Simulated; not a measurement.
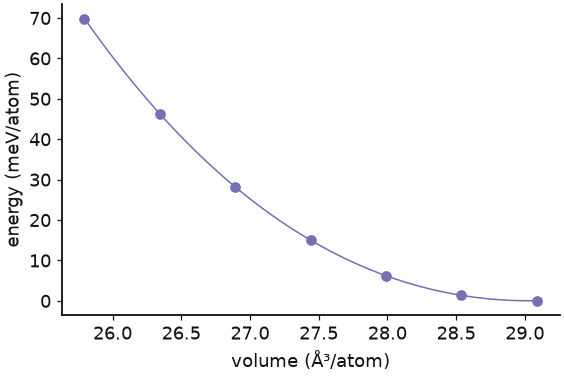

Plotted: energy against volume for BaAu₂, space group P6/mmm (No. 191).

Structure:
```yaml
crystal:
  lattice:
    - [4.80400, 0.00000, 0.00000]
    - [-2.40200, 4.16039, 0.00000]
    - [0.00000, 0.00000, 4.11900]
  atoms:
    - { symbol: Au, position: [0.66667, 0.33333, 0.50000] }
    - { symbol: Au, position: [0.33333, 0.66667, 0.50000] }
    - { symbol: Ba, position: [0.00000, 0.00000, 0.00000] }
```

Computed with an electronic-structure code: plane-wave DFT, no spin polarisation; energies at scaled volumes of the given cell, shape and fractions fixed, counted from the fit's minimum, third-order Birch-Murnaghan fit. Level: PBE.

k mesh 7×7×7; occupations Fermi–Dirac; smearing width 0.05 eV; potentials built-in PAW; wave cutoff 420 eV; density cutoff 1680 eV.

From this curve and the settings, what does the calculation give for the pressure at the same points?

The pressure falls from 7.74 GPa at volume 25.80 Å³/atom to −0.09 GPa at 29.09 Å³/atom.

```csv
volume (Å³/atom),pressure (GPa)
25.80,7.74
26.34,6.05
26.89,4.54
27.44,3.18
27.99,1.97
28.54,0.88
29.09,-0.09
```

Keep in mind: the fit and the printed pressures may not fully agree, or the minimum may lie near the end of the range; spin-orbit coupling left out, heavy elements; the atomic fractions, and in a volume scan the shape, are frozen while scaling, which makes layered, chain and framework solids too stiff.

Run time: the PBE equation of state behind this (3 atoms in its input) needed 33 s on 2 threads of Arm Neoverse N1. The host was shared with other jobs. The program was a development build.
